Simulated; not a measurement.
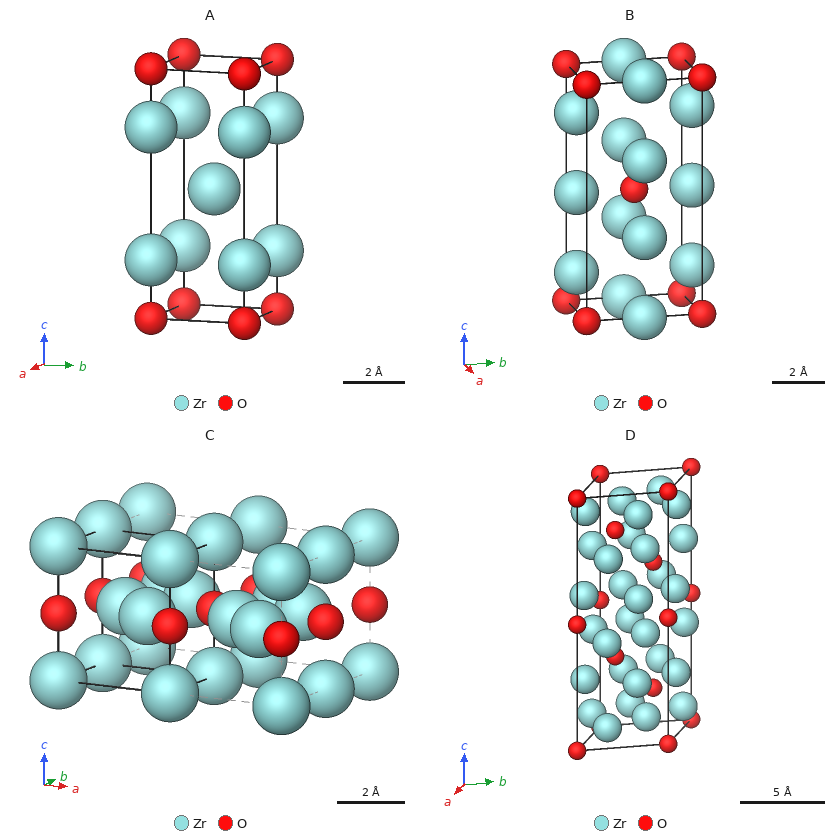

Four structures of Zr$_{3}$O, each relaxed to rest (conventional cells in solid outline, small ones repeated, each panel with its own scale). Method: DFT PBE, scalar-relativistic, plane waves, PAW, without spin polarisation.

### Name the structure in each panel.

A: 4 atoms a cell on a primitive tetragonal lattice, P4/mmm; B: 8 atoms a cell on a body-centred orthorhombic lattice, Immm; C: 4 atoms a cell on a primitive hexagonal lattice, P6/mmm; D: 24 atoms a cell on a rhombohedral (trigonal R) lattice, R-3c.

### Which of these is lowest in energy, and how far above it do the others lie?

D, then B (+65 meV/atom), A (+457 meV/atom) and C (+997 meV/atom), energies at zero smearing.

### Collect the results in a table.

| panel | structure | E − E(lowest) (meV/atom) | volume (Å³/atom) | gap (eV) |
| --- | --- | --- | --- | --- |
| D | R-3c | 0 | 18.1 | metal |
| B | Immm | 65 | 18.1 | metal |
| A | P4/mmm | 457 | 22.3 | metal |
| C | P6/mmm | 997 | 20.4 | metal |

Some of these may be structure types tried for this composition rather than known phases, and the most stable form need not be among them. Gaps are taken on the k-mesh, the band path or extra points of each run.

Cost: 4 timed runs behind this (PBE cell relaxation; inputs of 4 to 8 atoms) needed 73 s to 3.1 min of wall time each, on one thread of Arm Neoverse V2. Launch command of the longest: `dft run input.yaml --threads 1 --pin off --max-ram 2560MiB --backend cpu --events-out ev --progress --plain --runs-dir out`. The hosts were shared, and the program was a development build.
